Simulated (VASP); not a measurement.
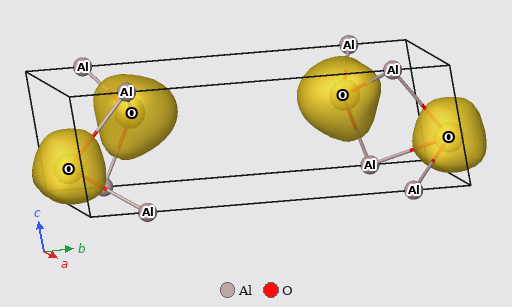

Figure 1: Al$_{2}$O$_{3}$. Isosurface of the electron localisation function at 0.7 (yellow), seen slightly off an axis. Core shells and regions of very low density are left out. Sticks mark near contacts.

Space group Pm; a structure from a database of computed crystals, not necessarily the ambient phase; changed on purpose from its base cell (strain = 0.04); not relaxed (largest force 0.6 eV/Å).

Theory: VASP 6.6.1, Kohn-Sham DFT of a periodic cell, PBE, VASP PAW PBE potentials, recommended.

> Where are the electrons localised?

At this value the surface marks out two regions on O in which the atom's valence shell and bonds are merged and one region wrapped around O (its valence shell), counted in one cell of 5 atoms. Regions shared between cells count once. Profiles from the grid: Al–O (1.77 Å): the ELF peaks at about 0.85 in the valence shell of O, 0.7 Å from its nucleus, and is about 0.80 at the midpoint. Al–O (1.82 Å): the ELF peaks at about 0.85 in the valence shell of O, 0.7 Å from its nucleus, and is about 0.80 at the midpoint.

> Does the calculation give a band gap?

It is gapped, with a Kohn–Sham gap of 4.8 eV at the computed k-points, an upper bound to the gap of this method.

Time and hardware: the PBE single point behind this (5 atoms in its input) needed 36 s on one MPI rank of Intel Xeon 6975P-C (Granite Rapids). Launch command: `mpirun -np 1 vasp_std > vasp.out`. The host was shared with other jobs, which can slow a run.
